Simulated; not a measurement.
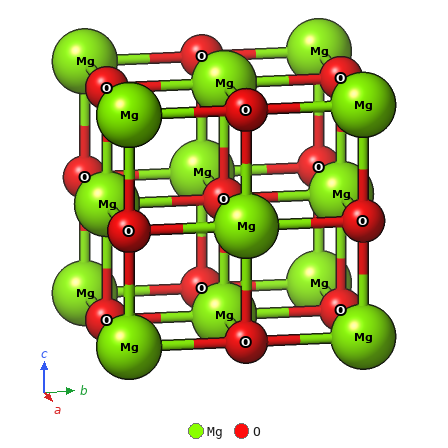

System: MgO, space group Fm-3m (No. 225). The picture shows the cell.

Starting cell:
```xyz
8
Lattice="4.2042 0.0000 0.0000 0.0000 -4.2042 0.0000 0.0000 0.0000 -4.2042" Properties=species:S:1:pos:R:3 pbc="T T T"
Mg    0.0000    0.0000    0.0000
Mg    2.1021   -2.1021    0.0000
Mg    2.1021    0.0000   -2.1021
Mg    0.0000   -2.1021   -2.1021
O     2.1021    0.0000    0.0000
O     0.0000   -2.1021    0.0000
O     0.0000    0.0000   -2.1021
O     2.1021   -2.1021   -2.1021
```

Calculation: one atom of a crystal moved along a line, all else fixed, by plane-wave density functional theory with PAW datasets, free energies less that of the undisturbed cell; scalar-relativistic. Level: r2SCAN, no spin polarisation.

- wave cutoff: 500 eV
- k mesh: 6×6×6
- occupations: Gaussian
- smearing width: 0.05 eV
- k shift: (0, 0, 0) (mesh steps)
- start: relaxed
- moved atom: 1
- direction: (−0.7071, 0.7071, 0) (Cartesian unit vector)

The points at displacement −0.45, −0.15, 0.3 and 0.6 follow from computed ones by symmetry.

Predict the energy change against displacement. The displacement takes the values −0.600, −0.450, −0.300, −0.150, 0.000, 0.075, 0.150, 0.225, 0.300, 0.375, 0.450, 0.525, 0.600 Å.

The energy rises on both sides of the starting structure, which is therefore the lowest of these points. The energy change is 2.18 eV/cell at displacement −0.600 Å and 2.18 eV/cell at 0.600 Å; the lowest computed point is at displacement 0.000 Å (0.00 eV/cell), and no other minimum shows. The harmonic force constant k (E = k x²/2 near the start) is 10.2 eV/Å².

```csv
displacement (Å),energy change (eV/cell)
-0.600,2.18
-0.450,1.15
-0.300,0.48
-0.150,0.12
0.000,0.00
0.075,0.03
0.150,0.12
0.225,0.27
0.300,0.48
0.375,0.77
0.450,1.15
0.525,1.61
0.600,2.18
```

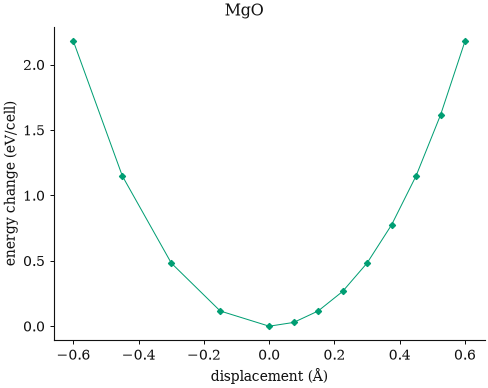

Time and hardware: 9 of the runs behind this (r2SCAN single point; inputs of 8 atoms) took 8.4 to 44 s of wall time each (median 37 s), on one thread of Arm Neoverse V1. Launch command: `dft run input.yaml --threads 1 --pin off --max-ram 2560MiB --backend cpu --events-out ev --progress --plain --runs-dir out`. The hosts were shared, so the times are rough. The program was a development build.
